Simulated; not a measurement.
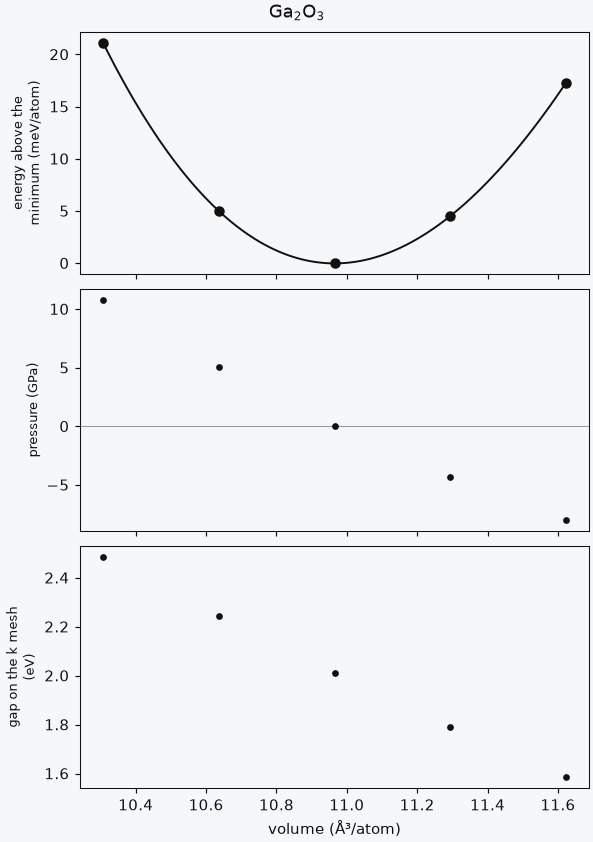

Plotted: energy above the minimum, pressure and gap on the k mesh against volume for Ga₂O₃, space group C2/m (No. 12).

Structure:
```
Ga O
1.0
     6.22743   -1.54176    0.01149
     6.22743    1.54176    0.01149
    -1.40272    0.00000    5.70769
Ga O
4 6
Cartesian
  0.0051 0.0000 4.5381
  11.0471 0.0000 1.1926
  7.7608 0.0000 1.8085
  3.2913 0.0000 3.9222
  1.8830 0.0000 0.6271
  9.1691 0.0000 5.1036
  1.3718 0.0000 3.2252
  9.6804 0.0000 2.5055
  5.8178 0.0000 1.4765
  5.2343 0.0000 4.2542
```

Calculation: third-order Birch-Murnaghan fit to density functional energies at scaled volumes of the given relaxed cell, shape and atoms relaxed at each volume (as far as symmetry leaves them free); energies count from the fitted minimum; plane waves with PAW datasets, Γ-centred k mesh. Level: PBE, no spin polarisation.

- wave cutoff: 420 eV
- k mesh: 10×10×6
- occupations: Gaussian
- smearing width: 0.02 eV

### Give the fitted equation-of-state parameters.

A third-order Birch–Murnaghan fit gives V0 = 10.97 Å³/atom, B0 = 155 GPa and B′ = 4.0.

### How does the pressure vary with volume?

It falls from 10.80 GPa at volume 10.307 Å³/atom to −8.03 GPa at 11.623 Å³/atom, and changes sign near 10.96 Å³/atom.

### What happens to the gap?

It stays open and runs from 2.486 eV at volume 10.307 Å³/atom to 1.584 eV at 11.623 Å³/atom.

Wall-clock times with 10 atoms in the input, where recorded: PBE cell relaxation, 2.2 min on 2 threads of Arm Neoverse V2; PBE fixed-volume relaxation (2 runs), 2.9 min each on 2 threads of Intel Xeon Platinum 8488C (Sapphire Rapids). Each time covers all that its run computed. The hosts were shared, so the times are rough. The program was a development build.
